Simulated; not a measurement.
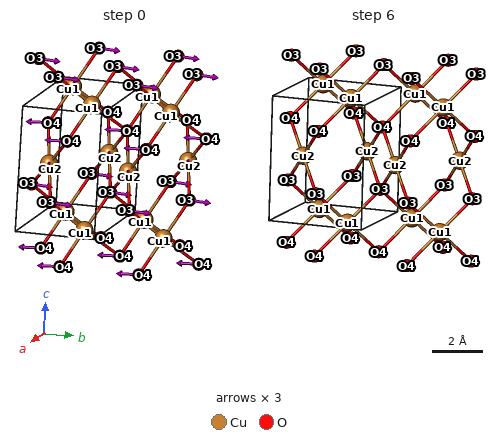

The structure of crystalline CuO (set up in Cc) (coarse preliminary run) before (left) and after (right) a relaxation, at one scale. The purple arrows give the displacements (the part carried along by the change of the cell is left out), 3 times their true length.

A ball-and-stick model of the conventional cell (2 times the calculation's cell), repeated 1 × 2 × 1 with one cell outlined, seen slightly off an axis. Lengths and directions refer to the drawn axes.

The calculation used DFT r2SCAN, scalar-relativistic, plane waves, PAW. Set-up: plane-wave cutoff 500 eV; k-point mesh 8 × 8 × 4; occupations gaussian; smearing width 0.1 eV; collinear spin; cell and atoms relaxed; force threshold 0.05 eV/Å; at most 80 steps.

Q: What changed between the two?

A: The run was cut off at its time limit before the program reported convergence, but its last step already meets the force threshold: the largest component is 0.0013 eV/Å against 0.05 eV/Å. The pressure is within 0.04 GPa of its target. The largest moves relative to the cell, 0.33 Å, are those of O3 and O4. O3 goes along +b. Largest moves by element: O 0.33 Å, Cu 0.03 Å. The drawn cell changes as follows: a 4.689 → 4.160 Å (−11.3 %), b 3.427 → 4.004 Å (+16.8 %), c 5.132 → 5.161 Å (+0.6 %), β 99.7° → 90.3°; the volume changes by +5.7 %. Among the contacts that change: Cu1–O3 2.019 → 1.936 Å, Cu1–O4 1.977 → 1.936 Å, Cu1–O4 (another image) 1.907 → 1.936 Å. Bond angles that change, for instance: Cu1–O3–Cu2 146.0° → 118.2°, Cu1–O3–Cu2 101.7° → 115.0°, Cu1–O3–Cu2 108.5° → 117.3°. Within 0.06 Å the space group is Cc at the start and Cccm at the end; at a tighter tolerance it can be lower. After 5 accepted moves (6 points after the start) the energy has fallen by 0.192 eV per cell of the calculation. The largest force component goes from 0.69 to 0.0013 eV/Å. The pressure goes from 0.14 to 0.04 GPa. At 1 point the geometry stayed and the basis and grid were re-selected for the new cell (energy shift of 7.7 meV per cell of the calculation at most each time). Cost: 7.1 min on 2 threads of Intel(R) Xeon(R) Processor @ 2.50GHz (Skylake/Cascade Lake) (shared host), peak memory 0.58 GiB.
